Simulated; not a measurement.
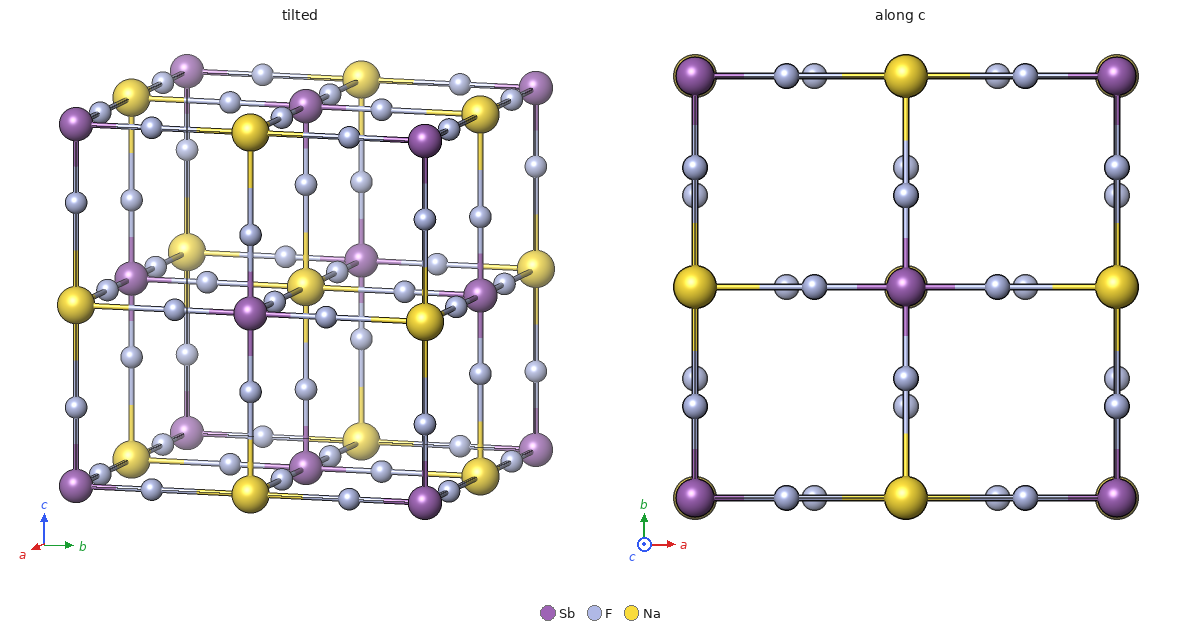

An orthographic ball-and-stick view of the structure, slightly off an axis and along the c axis. The lines enclose the conventional unit cell; boundary atoms appear with their images.

Bonding distances used: F–Na up to 2.90 Å, F–Sb up to 2.23 Å (cut-off distances).

The composition is NaSbF$_{6}$.

**What is the coordination of Na?**

Each Na has six F in an octahedral arrangement.

**Describe the connectivity.**

With all bonds counted the structure is a three-dimensional framework. Leaving out the bonds to Na, what remains is separate SbF6 groups.

The structure is a structure as deposited in the Crystallography Open Database, scaled to 98.3 % of the listed volume; no relaxation was done. The program was used for an electronic-structure calculation on it.

At this level of theory the cell isn't at rest (compressed, at 21 GPa and force components up to 5.1 eV/Å), so its distances can differ from those at equilibrium, the more so the softer the solid.

Time and hardware: the run behind this (8 atoms in its input) took 55 s (wall time) on one thread (processor not recorded). The program was a development build.
